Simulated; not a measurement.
The structure in question:

```
Ir
1.0
     2.71906    0.00000    0.00000
    -1.35953    2.35477    0.00000
     0.00000    0.00000    4.40793
Ir
2
Direct
  0.66667 0.33333 0.75000
  0.33333 0.66667 0.25000
```

Say what kind of structure these coordinates give.

Answer. The element is iridium. Its lattice is primitive hexagonal, its space group P6_3/mmc (No. 194). It belongs to the family called hexagonal close-packed (Mg type). The cell holds two atoms. Each Ir is bonded to twelve Ir in an anticuboctahedral arrangement at 2.71 to 2.72 Å. The bonds build a three-dimensional framework.

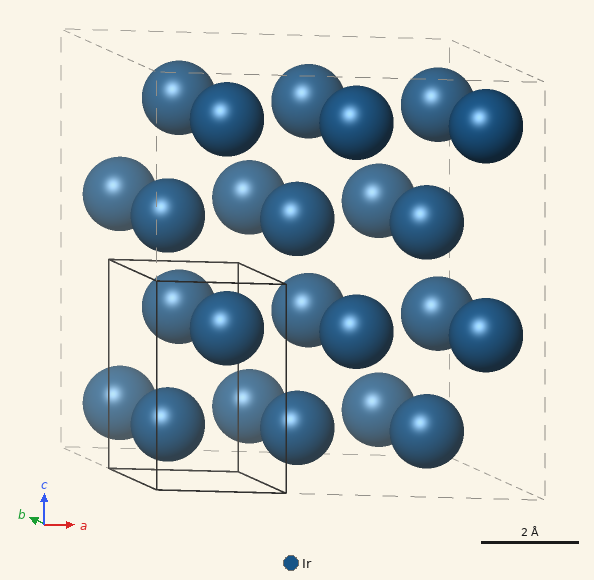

Spheres-only drawing of the structure, looking slightly off an axis. The structure is repeated 3×2×2 times; solid lines mark one conventional unit cell.

Its origin is a structure listed in the Materials Project. Earlier steps of the study may have refined or changed the cell and positions. A calculation with the program used it as input.

The PBEsol single point behind this (2 atoms in its input) took 2.4 s of wall time on one thread of Arm Neoverse V2, with a peak memory of 0.31 GiB. The host was shared, so the time is rough. The program was a development build.
